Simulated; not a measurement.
System: Ag, space group Fm-3m (No. 225).

Structure:
```
CELL_PARAMETERS angstrom
0.00000 2.04310 2.04310
2.04310 0.00000 2.04310
2.04310 2.04310 0.00000
ATOMIC_POSITIONS crystal
Ag 0.00000 0.00000 0.00000
```

Computed with an electronic-structure code: homogeneous strain of a crystal along one Voigt pattern with engineering shear, fractional coordinates fixed, by plane-wave density functional theory with PAW datasets, free energies less that of the undisturbed cell, pressure positive in compression; scalar-relativistic. Level: PBE, no spin polarisation.

```csv
setting,value
wave cutoff,420 eV
k mesh,20×20×20
occupations,Gaussian
smearing width,0.15 eV
k shift,"(0, 0, 0) (mesh steps)"
start,as given
strain pattern,"(0, 1, 0, 0, 0, 0) (xx yy zz yz xz xy with engineering shear)"
```

Describe the result: the energy change, tensile stress summed over the strain pattern and pressure against strain. The strain takes the values −0.0200, −0.0150, −0.0100, −0.0050, 0.0000, 0.0050, 0.0100, 0.0150, 0.0175, 0.0200.

The energy falls towards positive values, so the start isn't a stationary minimum along this path. The energy change falls from 13.16 meV/atom at strain −0.0200 to −6.98 meV/atom at 0.0200. The tensile stress summed over the strain pattern rises from −7.741 GPa at strain −0.0200 to −1.932 GPa at 0.0200. The pressure falls from 7.210 GPa at strain −0.0200 to 2.474 GPa at 0.0200.

| strain | energy change (meV/atom) | tensile stress summed over the strain pattern (GPa) | pressure (GPa) |
| --- | --- | --- | --- |
| −0.0200 | 13.16 | −7.741 | 7.210 |
| −0.0150 | 9.25 | −6.941 | 6.543 |
| −0.0100 | 5.77 | −6.166 | 5.899 |
| −0.0050 | 2.68 | −5.411 | 5.277 |
| 0.0000 | 0.00 | −4.676 | 4.676 |
| 0.0050 | −2.30 | −3.961 | 4.096 |
| 0.0100 | −4.22 | −3.265 | 3.536 |
| 0.0150 | −5.78 | −2.589 | 2.995 |
| 0.0175 | −6.42 | −2.258 | 2.732 |
| 0.0200 | −6.98 | −1.932 | 2.474 |

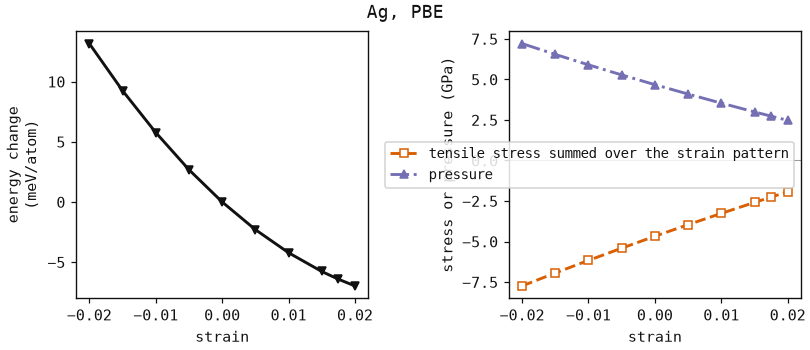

Note: reference crystal is not relaxed.

Cost: 10 of the runs behind this (PBE single point) took 6.7 to 20 s of wall time each (median 15 s), on one thread of Arm Neoverse N1 or Intel Xeon at 2.5 GHz (Skylake/Cascade Lake). Launch command: `dft run input.yaml --threads 1 --pin off --max-ram 2560MiB --backend cpu --events-out ev --progress --plain --runs-dir out`. The hosts were shared, and the program was a development build.
